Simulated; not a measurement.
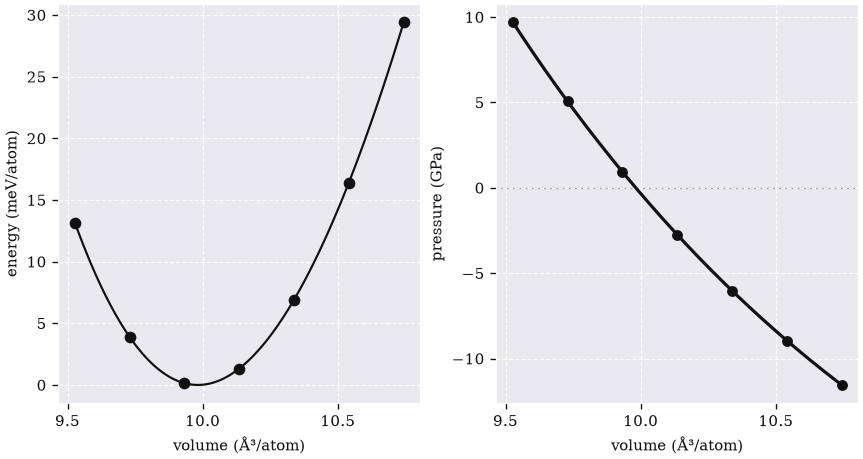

How it was computed, with an electronic-structure code: all-electron LAPW DFT, no spin polarisation; energies at scaled volumes of the given cell, shape and fractions fixed, counted from the fit's minimum, third-order Birch-Murnaghan fit. Level: PBEsol.

| setting | value |
| --- | --- |
| k mesh | 10×10×5 |
| occupations | Fermi–Dirac |
| smearing width | 0.05 eV |
| potentials | all electron LAPW, scalar relativistic |
| program settings | basis error eV/atom 0.001 |

Cell as given: a = 2.900 Å, b = 2.900 Å, c = 5.129 Å, α = 97.69°, β = 97.69°, γ = 72.31°; 4 atoms.

Figure. Energy and pressure against volume for CuO, space group C2/c (No. 15).

A third-order Birch–Murnaghan fit gives V0 = 9.98 Å³/atom, B0 = 186 GPa and B′ = 4.7. The energy is 13.16 meV/atom at volume 9.53 Å³/atom and 29.42 meV/atom at 10.74 Å³/atom; the lowest computed point is at volume 9.93 Å³/atom (0.14 meV/atom). The pressure falls from 9.70 GPa at volume 9.53 Å³/atom to −11.54 GPa at 10.74 Å³/atom, and changes sign near 9.98 Å³/atom.

Note: the atomic fractions, and in a volume scan the shape, are frozen while scaling, which makes layered, chain and framework solids too stiff.

Time and hardware: a run of the PBEsol equation of state behind this (4 atoms in its input) took 4.8 min of wall time on 2 threads of Arm Neoverse V2. The host was shared, so the time is rough. The program was a development build.
